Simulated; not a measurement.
**SiC: 6 runs along one coordinate**

System: SiC (2 atoms in the cell).
Method: DFT PBE, scalar-relativistic, plane waves, PAW, no spin polarisation.

The 6 runs differ only in the geometry, by a strain of the cell at fixed fractional positions. Against run 4, the strain is εxx = −0.52 η, εyy = η and εzz = −0.48 η. The structure derives from an entry of the Crystallography Open Database.

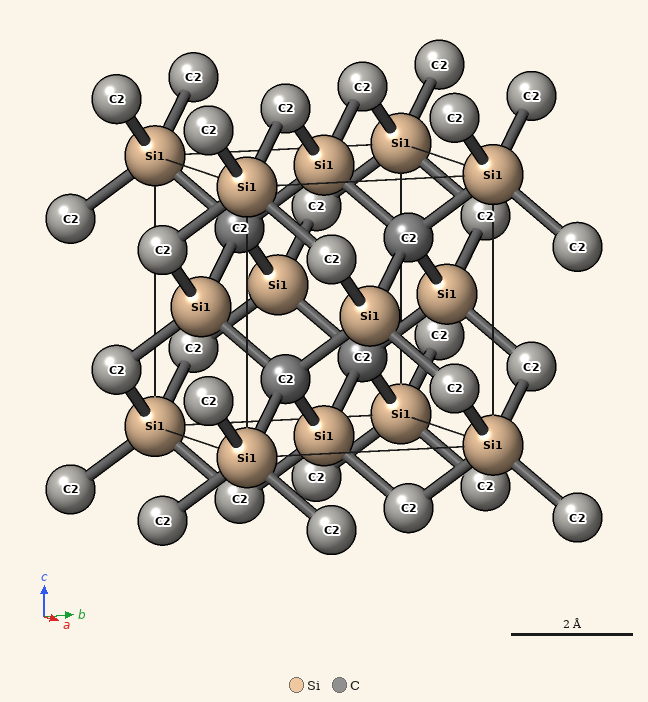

Figure 1. The structure of run 4 (ball-and-stick view of the cell 4 times as large as that of the calculation, set on its symmetry axes, seen slightly off an axis; neighbours outside the cell are drawn fainter; atoms are numbered from 1 in the order of the input).

### Input of run 4
```yaml
crystal:
  lattice:
    - [0.0, 2.189858693, 2.2665037473]
    - [2.1132136387, 0.0, 2.2665037473]
    - [2.1132136387, 2.189858693, 0.0]
  atoms:
    - { symbol: Si, position: [0.0, 0.0, 0.0] }
    - { symbol: C, position: [0.75, 0.75, 0.75] }
basis:
  ecutwfc: 520.0
kpoints:
  mp_grid: { grid: [10, 10, 10] }
hamiltonian:
  xc: pbe
scf:
  occupations: { method: gaussian, width: 0.05 }
output:
  forces: true
  stress: true
  eigenvalues: true
```

Command:
```bash
dft run input.yaml --threads 1 --pin off --max-ram 2048MiB --backend cpu --events-out ev --progress --plain --runs-dir out
```

Lattice vectors (Å) and fractional positions of run 4:
```
   0.000000    2.189859    2.266504
   2.113214    0.000000    2.266504
   2.113214    2.189859    0.000000
Si  0.000000  0.000000  0.000000
C   0.750000  0.750000  0.750000
```

Run 3 differs from it as follows:
```diff
-    - [0.0, 2.189858693, 2.2665037473]
-    - [2.1132136387, 0.0, 2.2665037473]
-    - [2.1132136387, 2.189858693, 0.0]
+    - [0.0, 2.1679601061, 2.2774530407]
+    - [2.1241629322, 0.0, 2.2774530407]
+    - [2.1241629322, 2.1679601061, 0.0]
```

### Results, with one run withheld

```csv
run,strain parameter η (%),"free energy per atom, from the lowest run given (meV)",pressure (GPa),gap on the mesh (eV)
1,−3.0000,13.69,0.05,0.91
2,−2.0000,6.80,0.04,0.98
3,−1.0000,?,?,?
4,0.0000,0.00,0.01,0.85
5,2.0000,3.27,−0.02,0.71
6,4.0000,17.57,−0.03,0.57
```

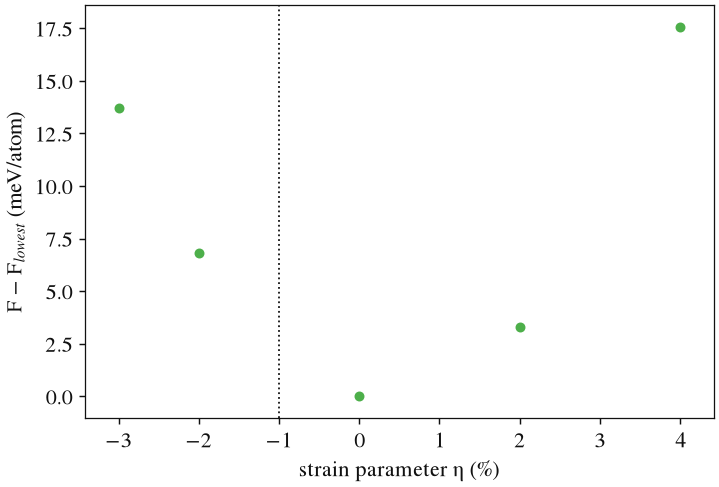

Figure 2. Free energy per atom of the runs given; the dotted line marks run 3.

What should run 3 give?

A cubic polynomial in the coordinate, fitted to the 5 runs given, misses them by under 0.01 meV per atom. With x = η − 0.2000, it reads F = −0.14418 − 0.45524 x + 1.2717 x² + 0.019699 x³ (meV per atom). At run 3 it gives 2.20 meV per atom, and the run itself gives 2.20. The fit has its minimum at η = 0.3783 %. The gap on the mesh lies between 0.57 eV (run 6) and 0.98 eV (run 2); run 3 has 0.92 eV. These are gaps of this functional on this mesh, which can miss the band edges; they aren't the measured gap.

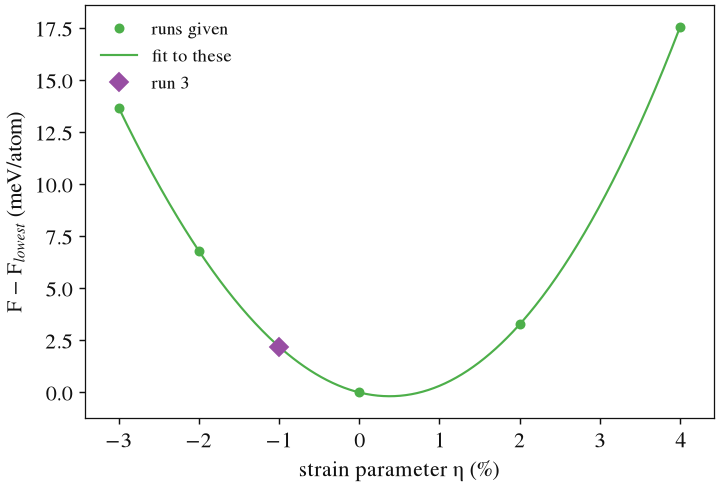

Figure 3. The fit and the withheld run.

### Output, shortened to warnings, some set-up lines, iterations and results (run 3)
```
Basis set: ecut = 520 eV, 551 PW (Γ), exchange–correlation on 48×48×48 points (8 copies of the dense FFT grid, shifted against one another)
Symmetry: 4 space group operations
k-points: 171 of 1000 (time reversal used)
Initial density: superposition of atomic densities (neutral atoms: chi_scale 0, normalization atom), corrected by the library's trained network
[...]
SCF iter   1: F=—  HF=-887.117508 eV  |F-HF|=—  |Δ(HF+E_count)|=         —  Δρ=2.32e-3  dr2=1.12e-3  ethr=1.77e-3  ⟨swp⟩=5.6  Hψ=11321  notcnv=0
SCF iter   2: F=—  HF=-887.117427 eV  |F-HF|=—  |Δ(HF+E_count)|=   8.18e-5  Δρ=9.22e-4  dr2=1.08e-4  ethr=1.40e-5  ⟨swp⟩=2.0  Hψ=3220  notcnv=0
SCF iter   3: F=—  HF=-887.117425 eV  |F-HF|=—  |Δ(HF+E_count)|=   1.31e-6  Δρ=4.01e-4  dr2=1.03e-5  ethr=1.36e-6  ⟨swp⟩=2.6  Hψ=2037  notcnv=0
SCF iter   4: F=—  HF=-887.117449 eV  |F-HF|=—  |Δ(HF+E_count)|=   2.39e-5  Δρ=5.77e-5  dr2=3.79e-7  ethr=1.29e-7  ⟨swp⟩=2.3  Hψ=1991  notcnv=0
SCF iter   5: F=-887.117450 eV  HF=-887.117450 eV  |F-HF|=4.55e-9  |Δ(HF+E_count)|=   5.00e-7  Δρ=6.11e-6  dr2=8.85e-9  ethr=4.73e-9  ⟨swp⟩=2.0  Hψ=2040  notcnv=0
SCF iter   6: F=-887.117450 eV  HF=-887.117450 eV  |F-HF|=2.97e-10  |Δ(HF+E_count)|=  5.49e-10  Δρ=1.55e-6  dr2=5.70e-10  ethr=1.11e-10  ⟨swp⟩=1.3  Hψ=4140  notcnv=0
SCF 1 converged in 6 iterations: F = -887.117450 eV  dr2 = 5.70e-10
SCF converged after 6 iterations
Free energy (F): -887.117450 eV
Harris-Foulkes:  -887.117450 eV  (|F-HF|=2.97e-10)
Internal energy: -887.117450 eV  (E = F + TS)
E sigma→0 (E₀):  -887.117450 eV
Fermi energy:    9.984965 eV
--- Per-component energies (eV) ---
  E_band       = 27.716672
  E_kinetic    = 134.889276
  E_local      = -104.879765  (includes V_loc(G=0)·N_el)
  E_nonlocal   = 51.704092
  E_hartree    = 32.078818
  E_xc         = -105.218719
  E_vxc        = -109.000514  (∫ρ·V_xc dr)
  E_paw        = -612.031565  (= ΣΔE_a)
  E_vpaw       = -9.153855  (= ΣTr[D̂ρ^β])
  E_aug_tail   = 0.000007  (compensation charges beyond the density's cutoff)
  E_ewald      = -283.659595
  E_smearing   = -0.000000  (= −TS)
  E_closure    = 0.000000  (closes the sum)
  Σ components = -887.117450   (vs F -887.117450, Δ=0.00e0)
--- Forces (eV/Å), atoms counted from 1 ---
  atom   1  Si     0.00000000     0.00000000     0.00000000
  atom   2  C      0.00000000     0.00000000     0.00000000
  max |Σ_I F_I| component: 0.00e0 eV/Å
--- Stress (GPa, compression-positive) ---
        7.673030       0.000000       0.000000
        0.000000       3.705792       0.000000
        0.000000       0.000000     -11.313272
  P = ⅓ Tr σ = 0.0219 GPa (0.219 kbar)
```

Timing: 6 timed runs behind this (PBE single point; inputs of 2 atoms) needed 1.8 to 1.9 s of wall time each (median 1.9 s), on one thread of Intel Xeon 6975P-C (Granite Rapids). The hosts were shared, and the program was a development build.
